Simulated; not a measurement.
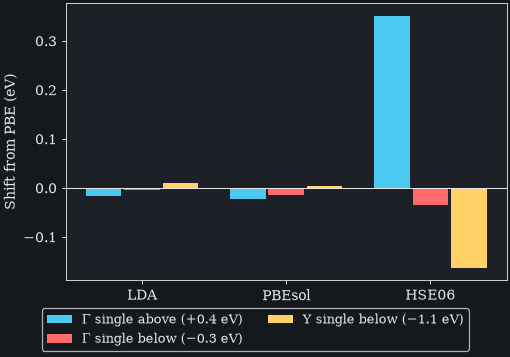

Levels near the Fermi level of WP₂, space group C2/m (No. 12), 6 atoms in the primitive cell (a = 4.54 Å, b = 4.54 Å, c = 7.47 Å, α = 117.36°, β = 117.36°, γ = 40.88°), a metal, by four methods on one cell, as shifts from PBE. Each level is counted from the Fermi level of its run and named by k point, degeneracy (spin aside) and side; the legend gives its PBE energy. In reduced coordinates of the cell that was run, Y is (0, 0, 0.5).

> Which method departs most from PBE, and how?

HSE06: it moves Γ single above by +0.35 eV, Γ single below by −0.03 eV and Y single below by −0.16 eV. Exact exchange pushes filled levels down from the Fermi level and so widens the occupied bands. At these levels the other methods stay within 0.02 eV of PBE.

| method | Γ single above (eV) | Γ single below (eV) | Y single below (eV) |
| --- | --- | --- | --- |
| LDA | 0.43 | −0.32 | −1.04 |
| PBE | 0.44 | −0.32 | −1.05 |
| PBEsol | 0.42 | −0.33 | −1.05 |
| HSE06 | 0.80 | −0.35 | −1.22 |

Settings. LDA: built-in PAW, 9×9×4 k mesh, 420 eV cutoff, Fermi-Dirac smearing of 0.05 eV. PBE: built-in PAW, 9×9×4 k mesh, 420 eV cutoff, Fermi-Dirac smearing of 0.05 eV. PBEsol: built-in PAW, 8×8×4 k mesh, 420 eV cutoff, Fermi-Dirac smearing of 0.05 eV. HSE06: built-in PAW, 6×6×4 k mesh, 420 eV cutoff, Fermi-Dirac smearing of 0.05 eV. No run carries moments or holds spin-orbit coupling.

Spin-orbit coupling is left out, which matters for W. LDA, PBEsol and HSE06: the PAW data sets were made with another functional. LDA, PBE and PBEsol: the k mesh is thin for a metal, so its Fermi level is uncertain. HSE06: the k mesh is thin for exact exchange. The meshes or smearings differ, which moves the Fermi levels.

Wall-clock times with 6 atoms in the input: PBE single point, 4.8 s on 2 threads; LDA band structure, 12 s on 2 threads; PBEsol band structure, 14 s on 2 threads; HSE06 band structure, 97 s on one NVIDIA H100 GPU, with 2 threads. They ran on 2 threads of various AMD EPYC and Arm Neoverse processors, plus one NVIDIA H100 GPU for one of the runs. The times give a sense of scale, and aren't a controlled comparison. The hosts were shared with other jobs. The program was a development build.
